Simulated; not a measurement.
System: Cl on a slab of content Cu.

The given structure:
```
CELL_PARAMETERS angstrom
5.04100 0.00000 0.00000
-2.52050 4.36560 0.00000
0.00000 0.00000 21.11600
ATOMIC_POSITIONS crystal
Cu 0.16667 0.33333 0.40254
Cu 0.16667 0.83333 0.40254
Cu 0.66667 0.33333 0.40254
Cu 0.66667 0.83333 0.40254
Cu 0.33333 0.16667 0.50091
Cu 0.33333 0.66667 0.50091
Cu 0.83333 0.16667 0.50091
Cu 0.83333 0.66667 0.50091
Cu 0.16667 0.33333 0.59929
Cu 0.16667 0.83333 0.59929
Cu 0.66667 0.33333 0.59929
Cu 0.66667 0.83333 0.59929
```

One of the inputs:
```
crystal:
  lattice:
    - [5.0409715241, 0.0, 0.0]
    - [-2.5204857621, 4.3656093996, 0.0]
    - [0.0, 0.0, 23.1160119731]
  atoms:
    - { symbol: Cu, position: [0.1666666667, 0.3333333333, 0.3677104861] }
    - { symbol: Cu, position: [0.1666666667, 0.8333333333, 0.3677104861] }
    - { symbol: Cu, position: [0.6666666667, 0.3333333333, 0.3677104861] }
    - { symbol: Cu, position: [0.6666666667, 0.8333333333, 0.3677104861] }
    - { symbol: Cu, position: [0.3333333333, 0.1666666667, 0.4575747222] }
    - { symbol: Cu, position: [0.3333333333, 0.6666666667, 0.4575747222] }
    - { symbol: Cu, position: [0.8333333333, 0.1666666667, 0.4575747222] }
    - { symbol: Cu, position: [0.8333333333, 0.6666666667, 0.4575747222] }
    - { symbol: Cu, position: [0.1666666667, 0.3333333333, 0.5474379165] }
    - { symbol: Cu, position: [0.1666666667, 0.8333333333, 0.5474379165] }
    - { symbol: Cu, position: [0.6666666667, 0.3333333333, 0.5474379165] }
    - { symbol: Cu, position: [0.6666666667, 0.8333333333, 0.5474379165] }
    - { symbol: Cl, position: [0.6666666667, 0.8333333333, 0.6486664504] }
basis:
  ecutwfc: 420
kpoints:
  mp_grid: { grid: [6, 6, 1] }
hamiltonian:
  xc: pbe
  dispersion: d3bj
scf:
  occupations: { method: gaussian, width: 0.1 }
output:
  forces: true
  eigenvalues: true
  write_density: true
  write_potential: true
  elf: true
  volumetric_format: npy
relax:
  adjacent_minimum: "off"
  f_tol: 0.03
  max_steps: 70
  constraints: [{ sites: [0, 1, 2, 3] }]
efield:
  axis: 3
  dipole_correction: true
  ramp_width: 0.04
```

Command:
```bash
dft run input.yaml --threads 2 --pin off --max-ram 5120MiB --backend cpu --events-out ev --progress --plain --runs-dir out
```

How it was computed, with an electronic-structure code: adsorption at several starting sites on a slab cut from the named crystal, one adsorbate a surface cell, the lower planes held, the adsorption energy counts from the clean slab and the free, spin-polarised adsorbate, negative where bound, plane waves with PAW datasets, Γ-centred k mesh. Level: PBE with D3(BJ), no spin polarisation.

- crystal formula: Cu
- crystal space group number: 194
- Miller index h: 0
- Miller index k: 0
- Miller index l: 1
- top plane: Cu
- bottom plane: Cu
- planes: 3
- surface cell: (2, 2)
- slab thickness as cut: 4.12 Å
- vacuum: 17 Å
- surface area: 22.01 Å²
- wave cutoff: 420 eV
- k mesh: 6×6×1
- occupations: Gaussian
- smearing width: 0.1 eV
- boundary: dipole corrected
- adsorbate: Cl

Sites are named by a rule of distances and placed in fractions of the cell vectors a and b; the slab's top layers relax too; key: 1 = top site at (0.67, 0.83); 2 = hollow site at (0.00, 0.00).

Describe the result: the adsorption energy of each starting site.

Among these starts the lowest is no. 2, at −3.544 eV; no. 1 is 0.461 eV higher.

```
starting site  adsorption energy (eV)  height over highest slab atom (Å)  dipole change (e Å)
        no. 1                  -3.083                              2.166               -0.151
        no. 2                  -3.544                              1.856               -0.042
```

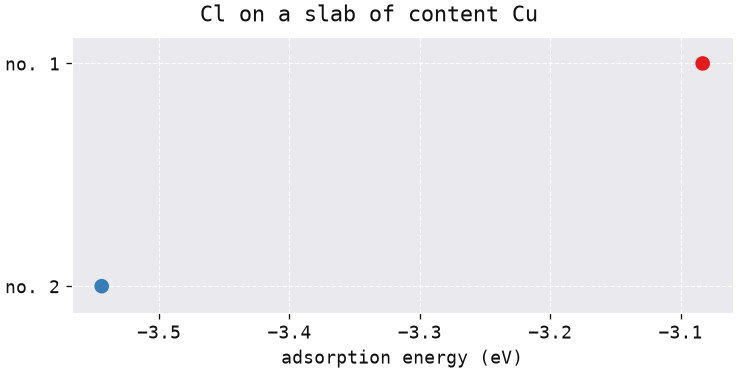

Keep in mind: no spin polarisation, a magnetic state may lie lower; xc potential rough in thin density.

Timing: 3 timed runs behind this (PBE+D3(BJ) relaxation; inputs of 12 to 13 atoms) took 2.5 to 5.5 min of wall time each, on 2 threads of Intel Xeon at 2.5 GHz (Skylake/Cascade Lake). The hosts were shared with other jobs. The program was a development build.
